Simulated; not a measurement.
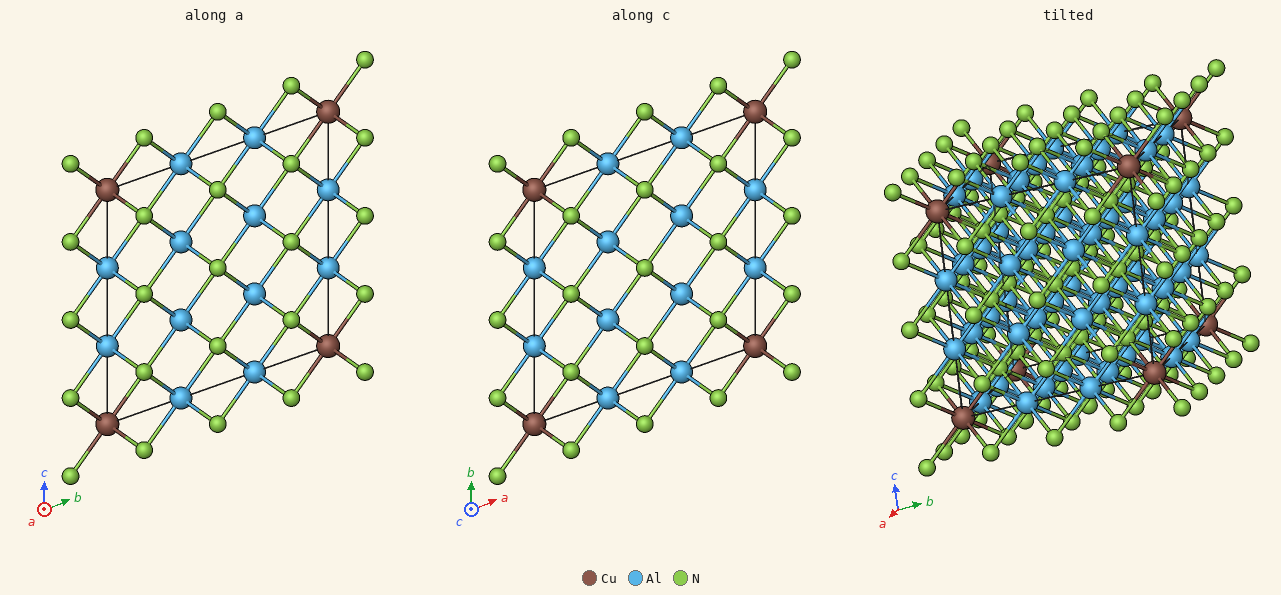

Ball-and-stick drawing of the structure, looking along the a axis, along the c axis and slightly off an axis. One simulation cell is outlined, and atoms on its boundary appear in each equivalent place. Some neighbours outside the box are added.

The composition is Al$_{26}$CuN$_{27}$.

**Describe the environment of the Al atoms.**

Six N in an octahedral arrangement.

**How is Cu coordinated?**

Six N in an octahedral arrangement.

**How far does the bonding extend?**

The bonds build a three-dimensional framework.

Provenance: an entry, possibly a prediction, of the Crystallography Open Database, repeated into a supercell with a point defect put in. Earlier steps of the study may have refined or changed the cell and positions. It went into a calculation with the program.

At this level of theory the cell isn't at rest (compressed, at 30 GPa and force components up to 2.5 eV/Å), so its distances can differ from those at equilibrium, the more so the softer the solid.

The run behind this (54 atoms in its input) took 2.4 min (wall time) on one thread of Arm Neoverse V1. The command was `dft run input.yaml --threads 1 --pin off --max-ram 3072MiB --backend cpu --events-out ev --progress --plain --runs-dir out`. The host was shared, so the time is rough. The program was a development build.
